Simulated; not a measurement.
Ga$_{2}$SeS: band-structure calculation (part 1 of 2)

The run: band-structure calculation of Ga$_{2}$SeS (P-3m1, 8 atoms in the cell). Method and program: DFT, r2SCAN+rVV10, plane waves, PAW, no spin polarisation.

The structure derives from a Materials Project entry. The geometry comes from this level: r2scan-rvv10. Figures and captions count atoms from 1; the log counts them from 0 in places.

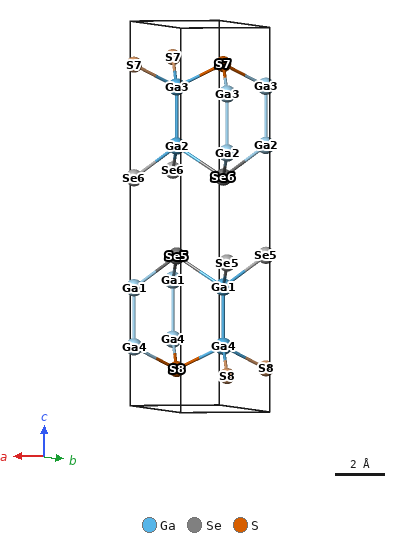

**Figure 1.** The structure as given in the input (ball-and-stick view of the cell of the calculation, seen at an oblique angle; neighbours outside the cell are drawn fainter; atoms are numbered from 1 in the order of the input).

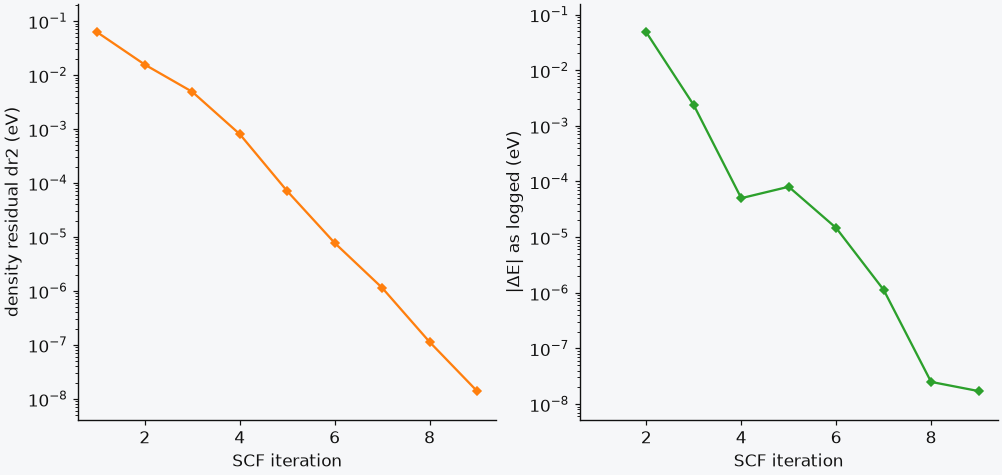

**Figure 2.** Convergence of the self-consistent field: density residual dr2 and size of the energy change against the SCF iteration. The residual falls at every step.

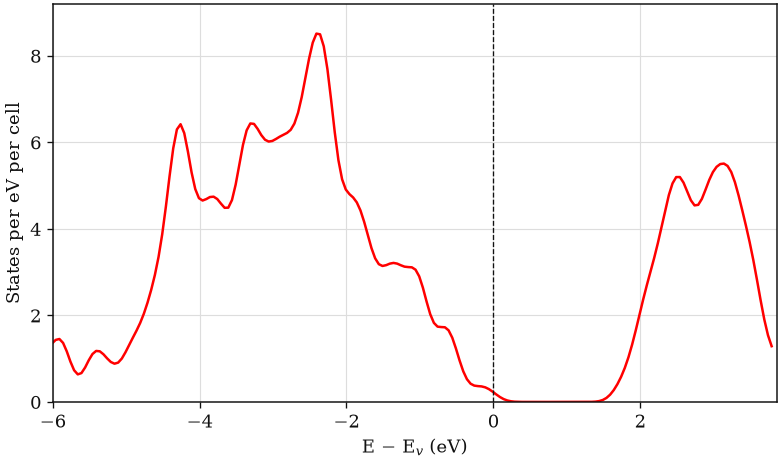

**Figure 3.** Density of states (the curve is built from the levels of the k mesh with Gaussians 0.3 eV wide, which also blur the band edges), with energies from the valence-band top. There is a gap of 1.71 eV on the k-point mesh. Small ripples come from the finite k-point mesh.

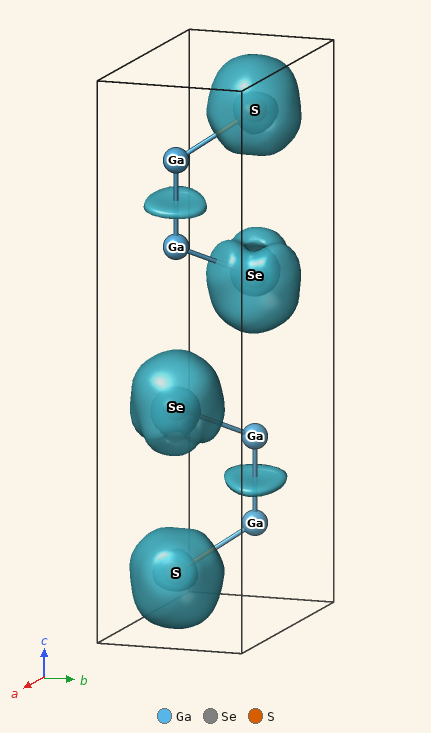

**Figure 4.** Isosurface of the electron localisation function at 0.7 (cyan), seen at an oblique angle. Only the valence region is drawn (cores and ρ < 0.01 e/Å³ removed). Sticks mark near contacts. The outline is the cell set on symmetry axes. Along the contacts the grid gives the following. Ga–S (2.35 Å): the ELF is about 0.70 at the midpoint. Ga–Se (2.43 Å): the ELF is about 0.70 at the midpoint. The fields are those of the smooth PAW valence density.

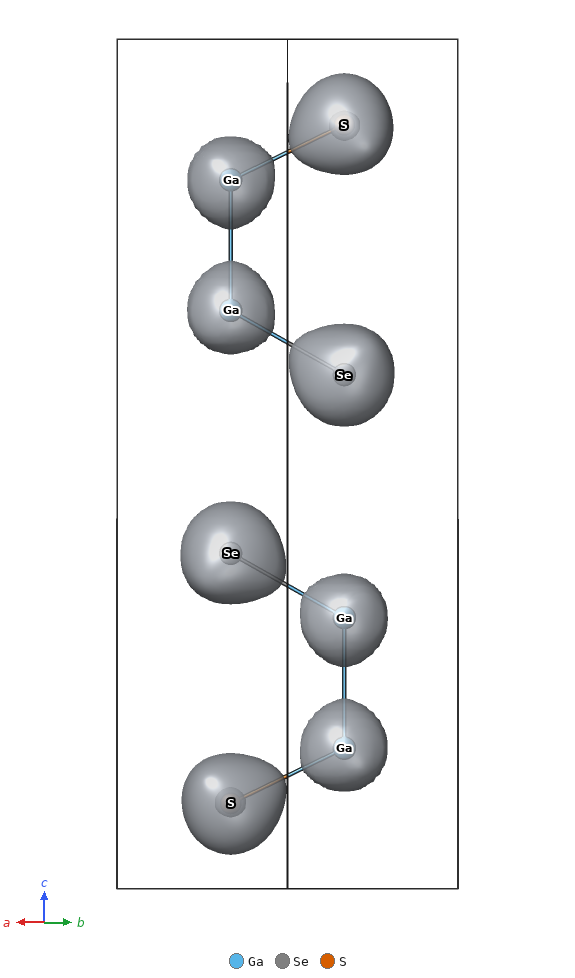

**Figure 5.** Isosurface of the valence pseudo-density at 0.6 e/Å³ (grey), seen along [110]. Sticks mark near contacts. The outline is the cell set on symmetry axes. At this value the density breaks into separate islands; it holds about 75 % of the electrons treated as valence (semicore included). It is pinched off along the Ga–S (2.35 Å), Ga–Se (2.43 Å) and Ga–Ga (2.43 Å) contacts. On the grid the lowest density along these lines, outside the cores, is 0.5 e/Å³ (Ga–S, 2.35 Å), 0.48 e/Å³ (Ga–Se, 2.43 Å) and 0.46 e/Å³ (Ga–Ga, 2.43 Å).

These pictures come from the run below.

The input
```yaml
crystal:
  lattice:
    - [3.6686162652, 0.0, 0.0]
    - [-1.8343081326, 3.1771148824, 0.0]
    - [0.0, 0.0, 15.8382070887]
  atoms:
    - { symbol: Ga, position: [0.3333333333, 0.6666666667, 0.3192789353] }
    - { symbol: Ga, position: [0.6666666667, 0.3333333333, 0.6807210647] }
    - { symbol: Ga, position: [0.6666666667, 0.3333333333, 0.8344082178] }
    - { symbol: Ga, position: [0.3333333333, 0.6666666667, 0.1655917822] }
    - { symbol: Se, position: [0.6666666667, 0.3333333333, 0.3948232148] }
    - { symbol: Se, position: [0.3333333333, 0.6666666667, 0.6051767852] }
    - { symbol: S, position: [0.3333333333, 0.6666666667, 0.8993482693] }
    - { symbol: S, position: [0.6666666667, 0.3333333333, 0.1006517307] }
kpoints:
  mp_grid: { grid: [12, 12, 2] }
  band_path:
    path:
      - [0.0, 0.0, 0.0]
      - [0.5, 0.0, 0.0]
      - [0.3333333333, 0.3333333333, 0.0]
      - [0.0, 0.0, 0.5]
      - [0.5, 0.0, 0.5]
      - [0.3333333333, 0.3333333333, 0.5]
    npoints: 1
hamiltonian:
  xc: r2scan
  dispersion: rvv10
scf:
  occupations: { method: fermi_dirac, width: 0.03 }
  n_extra_bands: 6
output:
  forces: true
  stress: true
  eigenvalues: true
  write_density: true
  write_potential: true
  elf: true
  volumetric_format: npy
```

Launch command:
```bash
dft run input.yaml --threads 4 --pin off --max-ram 4608MiB --backend cpu --events-out ev --progress --plain --runs-dir out
```

What the program printed
```
scf.n_extra_bands = 6 over 48 filled bands (N_el = 96.0): the run solves 54 bands
Engine: dft, x86_64-unknown-linux-gnu
Pseudopotentials: kind: paw
Pseudopotential: Ga, paw, valence charge 13, recommended cutoff 500 eV (meta_gga), Ga.paw
Pseudopotential: Se, paw, valence charge 16, recommended cutoff 500 eV (meta_gga), Se.paw
Pseudopotential: S, paw, valence charge 6, recommended cutoff 500 eV (meta_gga), S.paw
Functional definition: r2SCAN+rVV10
  parameter k0 = 0.174
  parameter k1 = 0.065
  parameter a1 = 4.9479
  exchange = r2scan_x(k0 = k0, k1 = k1, a1 = a1)
  correlation = r2scan_c + rvv10(11.95, 0.0093)
Crystal: 8 atoms, lattice volume = 184.604 Å³
Basis set: ecut = 500 eV, 4701 PW (Γ), exchange–correlation on 120×120×540 points (64 copies of the dense FFT grid, shifted against one another)
Bands: 54, of which v1, the nominal top of the filled ones, is band 48 counted from 1 (47 counted from 0)
Symmetry: 12 space group operations
Space group: P-3m1 (ITA 164), of the structure as read, at distance tolerance 5.7e-5 Å
k-points: 38 of 288
Non-local potential: Ga, projectors of the file, l = 0: 2, l = 1: 2, l = 2: 3, l = 3: 1
Non-local potential: Se, projectors of the file, l = 0: 2, l = 1: 2, l = 2: 3, l = 3: 1
Non-local potential: S, projectors of the file, l = 0: 2, l = 1: 2, l = 2: 2
PAW form: soft (Blöchl's): semilocal exchange-correlation on the pseudo side does not see the compensation charge
rVV10 density: all electrons in the spheres
PAW frozen core: Ga, regenerated for the run's functional (the file was generated under x = pbe(κ = 0.804, μ = 0.2195149727645171), c = pbe(β = 0.06672455060314922))
PAW frozen core: Se, regenerated for the run's functional (the file was generated under x = pbe(κ = 0.804, μ = 0.2195149727645171), c = pbe(β = 0.06672455060314922))
PAW frozen core: S, regenerated for the run's functional (the file was generated under x = pbe(κ = 0.804, μ = 0.2195149727645171), c = pbe(β = 0.06672455060314922))
PAW one-centre angular grid: Ga, 590 points (default); XC on 160 Gauss nodes
PAW one-centre angular grid: Se, 590 points (default); XC on 160 Gauss nodes
PAW one-centre angular grid: S, 302 points (default); XC on 160 Gauss nodes
Initial density: superposition of atomic densities (neutral atoms: chi_scale 0, normalization atom), corrected by the library's trained network
Initial wavefunctions: pseudopotential atomic-orbital guess
Functional: x = r2scan, c = r2scan + rvv10(b = 11.95, C = 0.0093); τ floored in thin density (d = 2e-4 eV/Å³)
SCF iter   1: F=—  HF=-27926.194115 eV  |F-HF|=—  |Δ(HF+E_count)|=         —  Δρ=8.18e-3  dr2=6.18e-2  dr2_τ=2.65e-2  ethr=1.77e-3  ⟨swp⟩=6.6  Hψ=7830  notcnv=0
preconditioner: auto → Resta (q_TF=auto, 2.447 Å⁻¹)  ε∞=3.8  [insulator: Δε(μ)=1.685 eV  Ē_g=14.357 eV  σ=0.030 eV  W_gap=1.00  n_scr=54 (ndim 8)  ℏωp=23.8 eV  f_vac=0.073  D(μ)=0.00/eV (n_scr^D=0)  ε∞_Penn≈3.8]
SCF iter   2: F=—  HF=-27926.241933 eV  |F-HF|=—  |Δ(HF+E_count)|=   4.78e-2  Δρ=2.54e-3  dr2=1.56e-2  dr2_τ=3.29e-4  ethr=6.44e-5  ⟨swp⟩=2.9  Hψ=4115  notcnv=0  defer=73
SCF iter   3: F=—  HF=-27926.239581 eV  |F-HF|=—  |Δ(HF+E_count)|=   2.35e-3  Δρ=1.96e-3  dr2=4.89e-3  dr2_τ=4.43e-5  ethr=1.62e-5  ⟨swp⟩=2.0  Hψ=3570  notcnv=0  defer=73
SCF iter   4: F=—  HF=-27926.239531 eV  |F-HF|=—  |Δ(HF+E_count)|=   5.01e-5  Δρ=7.36e-4  dr2=8.03e-4  dr2_τ=7.50e-6  ethr=5.10e-6  ⟨swp⟩=2.3  Hψ=2640  notcnv=0  defer=73
SCF iter   5: F=—  HF=-27926.239450 eV  |F-HF|=—  |Δ(HF+E_count)|=   8.04e-5  Δρ=1.69e-4  dr2=7.06e-5  dr2_τ=1.32e-6  ethr=8.37e-7  ⟨swp⟩=2.0  Hψ=3803  notcnv=0  defer=73
SCF iter   6: F=—  HF=-27926.239465 eV  |F-HF|=—  |Δ(HF+E_count)|=   1.46e-5  Δρ=5.03e-5  dr2=7.73e-6  dr2_τ=9.48e-8  ethr=7.35e-8  ⟨swp⟩=2.0  Hψ=2469  notcnv=0  defer=73
SCF iter   7: F=—  HF=-27926.239466 eV  |F-HF|=—  |Δ(HF+E_count)|=   1.13e-6  Δρ=1.54e-5  dr2=1.14e-6  dr2_τ=3.17e-8  ethr=8.05e-9  ⟨swp⟩=2.6  Hψ=3376  notcnv=0  defer=73
SCF iter   8: F=—  HF=-27926.239466 eV  |F-HF|=—  |Δ(HF+E_count)|=   2.50e-8  Δρ=6.23e-6  dr2=1.13e-7  dr2_τ=5.39e-9  ethr=1.19e-9  ⟨swp⟩=3.0  Hψ=3767  notcnv=0  defer=73
SCF iter   9: F=-27926.239466 eV  HF=-27926.239466 eV  |F-HF|=8.40e-9  |Δ(HF+E_count)|=   1.71e-8  Δρ=1.93e-6  dr2=1.39e-8  dr2_τ=3.52e-10  ethr=1.04e-10  ⟨swp⟩=12.8  Hψ=14123  notcnv=0
SCF 1 converged in 9 iterations: F = -27926.239466 eV  dr2 = 1.39e-8
  greatest PAW one-centre occupation: 1.000 electrons in one spin orbital (limit 2), on the Se atom at site 5 (counted from 0), in its partial waves of l = 2
NSCF: frozen V_eff on 6 k-points
SCF converged after 9 iterations
Free energy (F): -27926.239466 eV
Harris-Foulkes:  -27926.239466 eV  (|F-HF|=8.40e-9)
Internal energy: -27926.239466 eV  (E = F + TS)
E sigma→0 (E₀):  -27926.239466 eV
Fermi energy:    7.399925 eV
--- Per-component energies (eV) ---
  E_band       = -1162.284494
  E_kinetic    = 909.837201
  E_local      = -16729.063084  (includes V_loc(G=0)·N_el)
  E_nonlocal   = 574.289027
  E_hartree    = 7991.230404
  E_xc         = -620.095247
  E_vxc        = -634.804262  (∫ρ·V_xc dr)
  E_paw        = -13084.803274  (= ΣΔE_a)
  E_vpaw       = -1296.754675  (= ΣTr[D̂ρ^β])
  E_aug_tail   = -0.000462  (compensation charges beyond the density's cutoff)
  E_vtau       = 31.745854  (kinetic-family band-sum trace: ∫τ·v_τ [+ j·A + Jᵃ·Aᵃ] dr)
  E_ewald      = -6961.272677
  E_core_change = -6.361353  (= ΣΔE_core)
  E_smearing   = -0.000000  (= −TS)
  E_closure    = 0.000000  (closes the sum)
  Σ components = -27926.239466   (vs F -27926.239466, Δ=0.00e0)
--- Forces (eV/Å), atoms counted from 1 ---
  atom   1  Ga    -0.00000000    -0.00000000    -0.00087949
  atom   2  Ga    -0.00000000     0.00000000     0.00087949
  atom   3  Ga     0.00000000     0.00000000    -0.00307774
  atom   4  Ga    -0.00000000    -0.00000000     0.00307774
  atom   5  Se     0.00000000     0.00000000     0.00238677
  atom   6  Se     0.00000000    -0.00000000    -0.00238677
  atom   7  S      0.00000000    -0.00000000     0.00605326
  atom   8  S      0.00000000     0.00000000    -0.00605326
  max |Σ_I F_I| component: 2.78e-17 eV/Å
--- Stress (GPa, compression-positive) ---
       -0.021343      -0.000000      -0.000000
       -0.000000      -0.021343      -0.000000
       -0.000000      -0.000000      -0.002749
  P = ⅓ Tr σ = -0.0151 GPa (-0.151 kbar)
--- Band table (eV; the first three rows and the last of 38) ---
  k-point 0: bands = ["-41.7318", "-41.7318", "-41.7318", "-41.7318", "-41.7012", "-41.7012", "-41.7010", "-41.7010", "-41.6884", "-41.6883", "-8.9930", "-8.9875", "-8.8758", "-8.8758", "-8.8757", "-8.8757", "-8.7776", "-8.7776", "-8.7776", "-8.7776", "-8.6539", "-8.6539", "-8.6538", "-8.6538", "-8.6251", "-8.6029", "-8.5145", "-8.5145", "-8.5144", "-8.5144", "-8.2303", "-8.0627", "-7.9003", "-7.7289", "-0.6437", "-0.2377", "1.8824", "3.0023", "4.5408", "4.5408", "4.6395", "4.6395", "5.1053", "5.5546", "5.5546", "5.6551", "5.6551", "6.5589", "8.3491", "8.9336", "9.7900", "9.8150", "11.1523", "11.1523"]
```

Cost: the r2SCAN+rVV10 single point behind this (8 atoms in its input) needed 7 s on 4 threads of AMD EPYC 9B45 (Zen 5), with a peak memory of 1.4 GiB. The host was shared with other jobs. The program was a development build.
